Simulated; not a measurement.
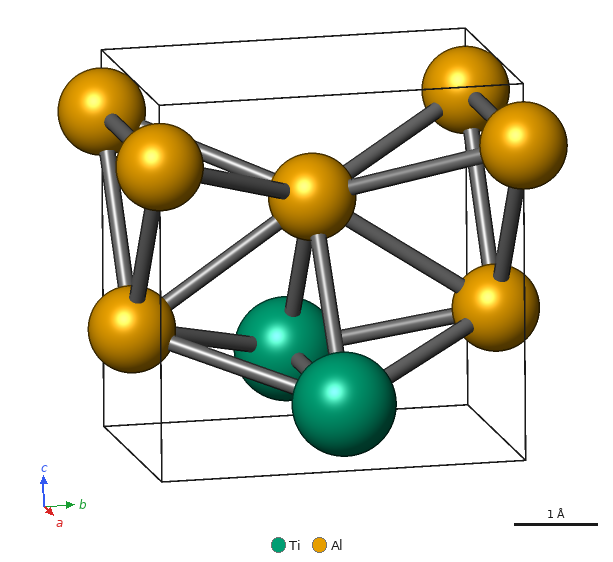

Drawn in the ball-and-stick manner and seen from a general direction. The wireframe shows the conventional unit cell. Cell: a = 2.893 Å, b = 4.528 Å, c = 4.656 Å, α = 90.00°, β = 91.55°, γ = 90.00°.

Describe the crystal.

- The structure is one of TiAl3.
- It belongs to space group Pm (No. 6) and has a primitive monoclinic lattice.
- One cell contains 1 Ti, 3 Al, 4 atoms in all.
- With all contacts inside bonding distance counted, the coordination numbers are Ti 12 and Al 12.

Origin of the cell: a structure listed in the Materials Project. The cell was then strained or its atoms displaced on purpose. It was run through an electronic-structure code as a DFT input.

At this level of theory the cell isn't at rest (compressed, at 8 GPa and force components up to 1.4 eV/Å), so its distances can differ from those at equilibrium, the more so the softer the solid.

Timing: the PBE single point behind this (4 atoms in its input) needed 41 s of wall time on one thread (processor not recorded). The command was `dft run input.yaml --threads 1 --pin off --max-ram 1331MiB --backend cpu --events-out ev --progress --plain --runs-dir out`. The program was a development build.
